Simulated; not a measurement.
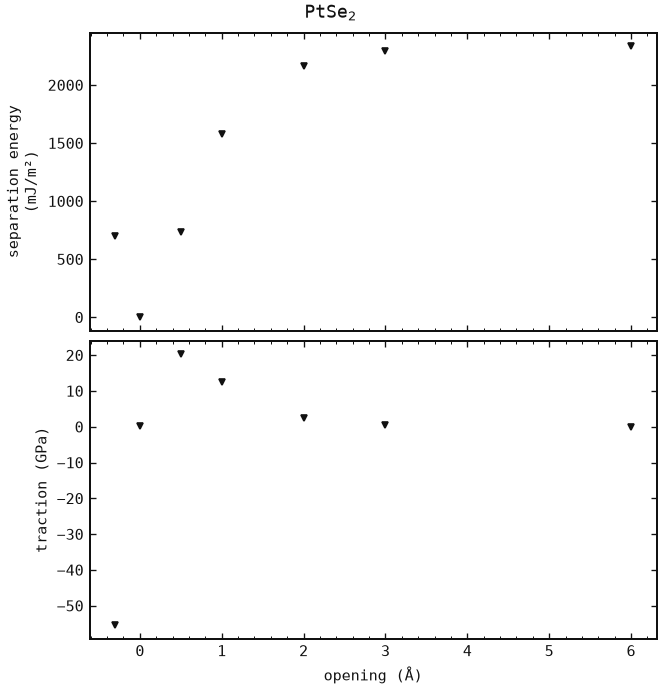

The picture above shows the separation energy and traction against opening for PtSe₂, space group P-3m1 (No. 164).

Starting cell:
```xyz
12
Lattice="1.8620 -3.2251 0.0000 0.0000 0.0000 -5.0620 11.1720 6.4502 0.0000" Properties=species:S:1:pos:R:3 pbc="T T T"
Pt    9.7755    5.6439    0.0000
Pt    2.3275   -0.8063    0.0000
Pt    4.1895    2.4188    0.0000
Pt    7.9135    2.4188    0.0000
Se   11.6375    4.5689   -3.7965
Se    2.3275    1.3438   -3.7965
Se    6.0515    1.3438   -3.7965
Se    7.9135    4.5689   -3.7965
Se    0.4655    0.2688   -1.2655
Se    4.1895    0.2688   -1.2655
Se    6.0515    3.4938   -1.2655
Se    9.7755    3.4938   -1.2655
```

Method: rigid opening of a crystal across a plane by lengthening cell vector c along the normal, one cut a cell, unrelaxed, by plane-wave density functional theory with PAW datasets, free energies less that of the undisturbed cell; scalar-relativistic. Level: LDA, no spin polarisation.

| setting | value |
| --- | --- |
| wave cutoff | 420 eV |
| k mesh | 13×9×4 |
| occupations | Gaussian |
| smearing width | 0.15 eV |
| k shift | (0, 0, 0) (mesh steps) |
| start | as given |
| height of the cut | 0 (fraction of cell vector c) |

Q: What work of separation does the curve reach?

A: The energy levels off at about 2330 mJ/m², the work of separating the two rigid halves, or 1170 mJ/m² for each new face on average.

Q: Does the undistorted structure sit at the bottom of the curve?

A: Yes: the energy rises on both sides of the starting structure, which is therefore a minimum along this path.

Note: reference crystal is not relaxed.

The computed values:

```json
{"opening (Å)": "-0.3", "separation energy (mJ/m²)": "699.4", "traction (GPa)": "-55.49"}
{"opening (Å)": "0.0", "separation energy (mJ/m²)": "0.0", "traction (GPa)": "0.09"}
{"opening (Å)": "0.5", "separation energy (mJ/m²)": "729.8", "traction (GPa)": "20.23"}
{"opening (Å)": "1.0", "separation energy (mJ/m²)": "1581.2", "traction (GPa)": "12.36"}
{"opening (Å)": "2.0", "separation energy (mJ/m²)": "2164.9", "traction (GPa)": "2.34"}
{"opening (Å)": "3.0", "separation energy (mJ/m²)": "2293.3", "traction (GPa)": "0.61"}
{"opening (Å)": "6.0", "separation energy (mJ/m²)": "2334.3", "traction (GPa)": "0.00"}
```

Timing: 7 of the runs behind this (LDA single point; inputs of 12 atoms) needed 3.3 to 6.1 min of wall time each (median 3.8 min), on 2 threads of Intel Xeon at 2.5 GHz (Skylake/Cascade Lake). Launch command: `dft run input.yaml --threads 2 --pin off --max-ram 5120MiB --backend cpu --events-out ev --progress --plain --runs-dir out`. The hosts were shared with other jobs. The program was a development build.
